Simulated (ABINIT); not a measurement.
## Optical-spectrum calculation, with input and output: BePd (part 2 of 2)

BePd (Pm-3m, 2 atoms in the cell); Kohn-Sham DFT of a periodic cell, PBEsol, PseudoDojo NC SR PBEsol v0.4.1 standard, no spin polarisation (ABINIT 10.8.3); cutoff 1034.03 eV, 16×16×16 k-mesh, methfessel-paxton of 0.1 eV. The structure derives from an entry of the Crystallography Open Database.

Geometry of the input (Å; fractional positions):
```
2.8130  0.0000  0.0000
0.0000  2.8130  0.0000
0.0000  0.0000  2.8130
Pd 0.5000  0.5000  0.5000
Be 0.0000  0.0000  0.0000
```

Log, continued
```
--- !ResultsGS
iteration_state: {dtset: 1, }
comment   : Summary of ground state results
lattice_vectors:
- [  5.3157996,   0.0000000,   0.0000000, ]
- [  0.0000000,   5.3157996,   0.0000000, ]
- [  0.0000000,   0.0000000,   5.3157996, ]
lattice_lengths: [   5.31580,    5.31580,    5.31580, ]
lattice_angles: [ 90.000,  90.000,  90.000, ] # degrees, (23, 13, 12)
lattice_volume:   1.5021240E+02
convergence: {deltae: -2.416E-12, res2:  1.316E-15, residm:  4.640E-05, diffor: null, }
etotal    :  -1.48790315E+02
entropy   :   0.00000000E+00
fermie    :   4.26829947E-01
cartesian_stress_tensor: # hartree/bohr^3
- [  1.27441358E-04,   0.00000000E+00,   0.00000000E+00, ]
- [  0.00000000E+00,   1.27441358E-04,   0.00000000E+00, ]
- [  0.00000000E+00,   0.00000000E+00,   1.27441358E-04, ]
pressure_GPa:  -3.7495E+00
xred      :
- [  5.0000E-01,   5.0000E-01,   5.0000E-01, Pd]
- [  0.0000E+00,   0.0000E+00,   0.0000E+00, Be]
cartesian_forces: # hartree/bohr
- [ -0.00000000E+00,  -0.00000000E+00,  -0.00000000E+00, ]
- [ -0.00000000E+00,  -0.00000000E+00,  -0.00000000E+00, ]
force_length_stats: {min:   0.00000000E+00, max:   0.00000000E+00, mean:   0.00000000E+00, }
...

 Integrated electronic density in atomic spheres:
 ------------------------------------------------
 Atom  Sphere_radius  Integrated_density
    1        2.00000         15.28213066
    2        2.00000          3.08472815
================================================================================

 ----iterations are completed or convergence reached----

 Mean square residual over all n,k,spin=   28.725E-09; max=  46.399E-06
 reduced coordinates (array xred) for    2 atoms
       0.500000000000      0.500000000000      0.500000000000
       0.000000000000      0.000000000000      0.000000000000
 rms dE/dt=  0.0000E+00; max dE/dt=  0.0000E+00; dE/dt below (all hartree)
    1       0.000000000000      0.000000000000      0.000000000000
    2       0.000000000000      0.000000000000      0.000000000000

 cartesian coordinates (angstrom) at end:
    1      1.40650000000000     1.40650000000000     1.40650000000000
    2      0.00000000000000     0.00000000000000     0.00000000000000

 cartesian forces (hartree/bohr) at end:
    1     -0.00000000000000    -0.00000000000000    -0.00000000000000
    2     -0.00000000000000    -0.00000000000000    -0.00000000000000
 frms,max,avg= 0.0000000E+00 0.0000000E+00   0.000E+00  0.000E+00  0.000E+00 h/b

 cartesian forces (eV/Angstrom) at end:
    1     -0.00000000000000    -0.00000000000000    -0.00000000000000
    2     -0.00000000000000    -0.00000000000000    -0.00000000000000
 frms,max,avg= 0.0000000E+00 0.0000000E+00   0.000E+00  0.000E+00  0.000E+00 e/A
 length scales=  1.889726125908  1.889726125908  1.889726125908 bohr
              =  1.000000000000  1.000000000000  1.000000000000 angstroms
 Fermi (or HOMO) energy (hartree) =   0.42683   Average Vxc (hartree)=  -0.48069
 Eigenvalues (hartree) for nkpt= 120  k points:
 kpt#   1, nband= 15, wtk=  0.00195, kpt=  0.0313  0.0313  0.0313 (reduced coord)
  -3.23654   -2.70984   -1.44845   -1.44844   -1.44844    0.07205    0.22084    0.22084
   0.33890    0.33972    0.33972    0.62339    0.62339    0.62699    0.95303
      occupation numbers for kpt#   1
   2.00000    2.00000    2.00000    2.00000    2.00000    2.00000    2.00000    2.00000
   2.00000    2.00000    2.00000    0.00000    0.00000    0.00000    0.00000
 prteigrs : prtvol=0 or 1, do not print more k-points.

--- !EnergyTerms
iteration_state     : {dtset: 1, }
comment             : Components of total free energy in Hartree
kinetic             :  5.40287319465802E+01
hartree             :  3.19284086677688E+01
xc                  : -2.28888483092291E+01
Ewald energy        : -1.01599007259112E+02
psp_core            :  4.39898102112526E+00
local_psp           : -1.05637208824788E+02
non_local_psp       : -9.02132451924467E+00
internal            : -1.48790267276899E+02
'-kT*entropy'       : -4.78115762031808E-05
total_energy        : -1.48790315088475E+02
total_energy_eV     : -4.04879073353371E+03
band_energy         : -1.73535656946481E+01
...

 Cartesian components of stress tensor (hartree/bohr^3)
  sigma(1 1)=  1.27441358E-04  sigma(3 2)=  0.00000000E+00
  sigma(2 2)=  1.27441358E-04  sigma(3 1)=  0.00000000E+00
  sigma(3 3)=  1.27441358E-04  sigma(2 1)=  0.00000000E+00

-Cartesian components of stress tensor (GPa)         [Pressure= -3.7495E+00 GPa]
- sigma(1 1)=  3.74945419E+00  sigma(3 2)=  0.00000000E+00
- sigma(2 2)=  3.74945419E+00  sigma(3 1)=  0.00000000E+00
- sigma(3 3)=  3.74945419E+00  sigma(2 1)=  0.00000000E+00

================================================================================
== DATASET  2 ==================================================================

--- !DatasetInfo
iteration_state: {dtset: 2, }
dimensions: {natom: 2, nkpt: 120, mband: 23, nsppol: 1, nspinor: 1, nspden: 1, mpw: 1722, }
cutoff_energies: {ecut:  38.0, pawecutdg:  -1.0, }
electrons: {nelect:   2.20000000E+01, charge:   0.00000000E+00, occopt:   6.00000000E+00, tsmear:   3.67493222E-03, }
meta: {optdriver: 0, ionmov: 0, optcell: 0, iscf: -3, paral_kgb: 0, }
...

 mkfilename : getden/=0, take file _DEN from output of DATASET   1.

 Real(R)+Recip(G) space primitive vectors, cartesian coordinates (Bohr,Bohr^-1):
 R(1)=  5.3157996  0.0000000  0.0000000  G(1)=  0.1881185  0.0000000  0.0000000
 R(2)=  0.0000000  5.3157996  0.0000000  G(2)=  0.0000000  0.1881185  0.0000000
 R(3)=  0.0000000  0.0000000  5.3157996  G(3)=  0.0000000  0.0000000  0.1881185
 Unit cell volume ucvol=  1.5021240E+02 bohr^3
 Angles (23,13,12)=  9.00000000E+01  9.00000000E+01  9.00000000E+01 degrees

 getcut: wavevector=  0.0000  0.0000  0.0000  ngfft=  30  30  30
         ecut(hartree)=     38.000   => boxcut(ratio)=   2.03374
--------------------------------------------------------------------------------

================================================================================

--- !BeginCycle
iteration_state: {dtset: 2, }
solver: {iscf: -3, nstep: 120, nline: 4, wfoptalg: 0, }
tolerances: {tolwfr: 1.00E-12, }
...

     iter   Etot(hartree)      deltaE(h)  residm     vres2
 Non-SCF case, kpt    1 (  0.03125  0.03125  0.03125), residuals and eigenvalues=
  1.16E-13  9.28E-13  2.27E-13  5.52E-13  3.47E-13  1.20E-13  1.99E-13  5.55E-13
  1.54E-13  2.75E-13  3.93E-13  2.81E-13  3.57E-14  1.08E-13  1.06E-13  7.46E-14
  3.99E-13  9.92E-14  9.35E-13  4.85E-13  4.57E-12  3.19E-12  1.83E-11
 -3.2365E+00 -2.7098E+00 -1.4484E+00 -1.4484E+00 -1.4484E+00  7.2047E-02
  2.2084E-01  2.2084E-01  3.3890E-01  3.3972E-01  3.3972E-01  6.2339E-01
  6.2339E-01  6.2699E-01  9.5303E-01  9.5303E-01  1.0464E+00  1.2909E+00
  1.2909E+00  1.2993E+00  1.3293E+00  1.3463E+00  1.3463E+00
 prteigrs : prtvol=0 or 1, do not print more k-points.

--- !ResultsGS
iteration_state: {dtset: 2, }
comment   : Summary of ground state results
lattice_vectors:
- [  5.3157996,   0.0000000,   0.0000000, ]
- [  0.0000000,   5.3157996,   0.0000000, ]
- [  0.0000000,   0.0000000,   5.3157996, ]
lattice_lengths: [   5.31580,    5.31580,    5.31580, ]
lattice_angles: [ 90.000,  90.000,  90.000, ] # degrees, (23, 13, 12)
lattice_volume:   1.5021240E+02
convergence: {deltae:  0.000E+00, res2:  0.000E+00, residm:  9.995E-13, diffor:  0.000E+00, }
etotal    :  -1.48790315E+02
entropy   :   0.00000000E+00
fermie    :   4.26829948E-01
cartesian_stress_tensor: null
pressure_GPa: null
xred      :
- [  5.0000E-01,   5.0000E-01,   5.0000E-01, Pd]
- [  0.0000E+00,   0.0000E+00,   0.0000E+00, Be]
cartesian_forces: null
force_length_stats: {min: null, max: null, mean: null, }
...

 Integrated electronic density in atomic spheres:
 ------------------------------------------------
 Atom  Sphere_radius  Integrated_density
    1        2.00000         15.28213065
    2        2.00000          3.08472815
================================================================================

 ----iterations are completed or convergence reached----

 Mean square residual over all n,k,spin=   36.199E-14; max=  99.950E-14
 reduced coordinates (array xred) for    2 atoms
       0.500000000000      0.500000000000      0.500000000000
       0.000000000000      0.000000000000      0.000000000000

 cartesian coordinates (angstrom) at end:
    1      1.40650000000000     1.40650000000000     1.40650000000000
    2      0.00000000000000     0.00000000000000     0.00000000000000
 length scales=  1.889726125908  1.889726125908  1.889726125908 bohr
              =  1.000000000000  1.000000000000  1.000000000000 angstroms
 Eigenvalues (hartree) for nkpt= 120  k points:
 kpt#   1, nband= 23, wtk=  0.00195, kpt=  0.0313  0.0313  0.0313 (reduced coord)
  -3.23654   -2.70984   -1.44845   -1.44844   -1.44844    0.07205    0.22084    0.22084
   0.33890    0.33972    0.33972    0.62339    0.62339    0.62699    0.95303    0.95303
   1.04640    1.29090    1.29090    1.29927    1.32933    1.34627    1.34627
      occupation numbers for kpt#   1
   2.00000    2.00000    2.00000    2.00000    2.00000    2.00000    2.00000    2.00000
   2.00000    2.00000    2.00000    0.00000    0.00000    0.00000    0.00000    0.00000
   0.00000    0.00000    0.00000    0.00000    0.00000    0.00000    0.00000
 prteigrs : prtvol=0 or 1, do not print more k-points.

--- !EnergyTerms
iteration_state     : {dtset: 2, }
comment             : Components of total free energy in Hartree
kinetic             :  5.40287318731970E+01
hartree             :  3.19284086677688E+01
xc                  : -2.28888483092291E+01
Ewald energy        : -1.01599007259112E+02
psp_core            :  4.39898102112526E+00
local_psp           : -1.05637208824788E+02
non_local_psp       : -9.02132436339464E+00
internal            : -1.48790267194432E+02
'-kT*entropy'       : -4.78115761940422E-05
total_energy        : -1.48790315006008E+02
...

--- !EnergyTermsDC
iteration_state     : {dtset: 2, }
comment             : '"Double-counting" decomposition of free energy'
band_energy         : -1.73535656737272E+01
Ewald energy        : -1.01599007259112E+02
psp_core            :  4.39898102112526E+00
xc_dc               : -3.42366753651821E+01
internal            : -1.48790267276896E+02
'-kT*entropy'       : -4.78115761940422E-05
total_energy_dc     : -1.48790315088472E+02
...

================================================================================
== DATASET  3 ==================================================================

--- !DatasetInfo
iteration_state: {dtset: 3, }
dimensions: {natom: 2, nkpt: 120, mband: 19, nsppol: 1, nspinor: 1, nspden: 1, mpw: 1722, }
cutoff_energies: {ecut:  38.0, pawecutdg:  -1.0, }
electrons: {nelect:   2.20000000E+01, charge:   0.00000000E+00, occopt:   6.00000000E+00, tsmear:   3.67493222E-03, }
meta: {optdriver: 8, wfk_task: 7, }
...

 mkfilename : getwfk/=0, take file _WFK from output of DATASET   2.

--------------------------------------------------------------------------------

 Computation of velocity matrix elements (DDK)

 Parameters extracted from the Abinit header:
    ecut:     38.0
    nkpt:    4096
    mband:   23
    nsppol:  1
    nspinor: 1
    useylm:  0
    inclvkb: 2
    bmin: 1, bmax: 23
    Computing diagonal and off-diagonal matrix elements
    Between band index bmin: 1, bmax: 23

== END DATASET(S) ==============================================================
================================================================================

 -outvars: echo values of variables after computation  --------
            acell      1.8897261259E+00  1.8897261259E+00  1.8897261259E+00 Bohr
           etotal1    -1.4879031509E+02
           etotal2    -1.4879031509E+02
           etotal3     0.0000000000E+00
            fcart1    -0.0000000000E+00 -0.0000000000E+00 -0.0000000000E+00
                      -0.0000000000E+00 -0.0000000000E+00 -0.0000000000E+00
            fcart3     0.0000000000E+00  0.0000000000E+00  0.0000000000E+00
                       0.0000000000E+00  0.0000000000E+00  0.0000000000E+00
            rprim      2.8130000000E+00  0.0000000000E+00  0.0000000000E+00
                       0.0000000000E+00  2.8130000000E+00  0.0000000000E+00
                       0.0000000000E+00  0.0000000000E+00  2.8130000000E+00
           strten1     1.2744135764E-04  1.2744135764E-04  1.2744135764E-04
                       0.0000000000E+00  0.0000000000E+00  0.0000000000E+00
           strten3     0.0000000000E+00  0.0000000000E+00  0.0000000000E+00
                       0.0000000000E+00  0.0000000000E+00  0.0000000000E+00
           xangst      1.4065000000E+00  1.4065000000E+00  1.4065000000E+00
                       0.0000000000E+00  0.0000000000E+00  0.0000000000E+00
             xred      5.0000000000E-01  5.0000000000E-01  5.0000000000E-01
                       0.0000000000E+00  0.0000000000E+00  0.0000000000E+00
 Calculation completed.
```

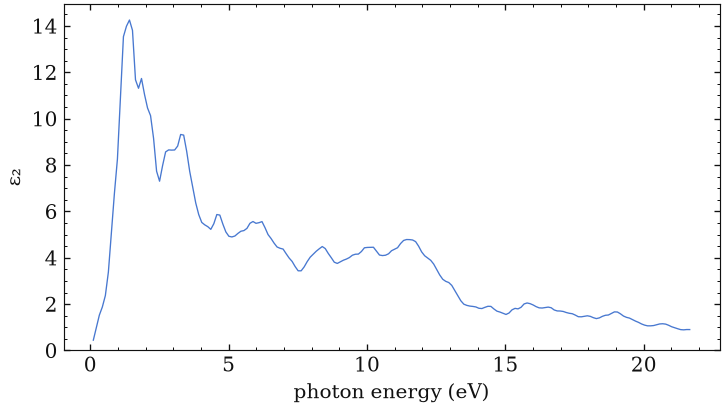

Imaginary part of the dielectric function (first component that the program prints). The highest peak, 14.3, lies at 1.42 eV.

Results in brief

| quantity | value |
| --- | --- |
| outcome | converged |
| space group (tolerance 0.01 Å) | Pm-3m (221) |
| electrons treated | 22 |
| free energy | −4048.7907 eV |
| Fermi energy | 11.615 eV |
| pressure | −3.75 GPa |
| largest force (length of the vector) | under 0.001 eV/Å |
| wall time | 4.7 min |
| peak memory | 2.8 GiB |

Points of doubt noted for this run: cutoff too low for stress; no intraband term.

Hardware used: one thread of Arm Neoverse V1. The host was shared with other jobs.
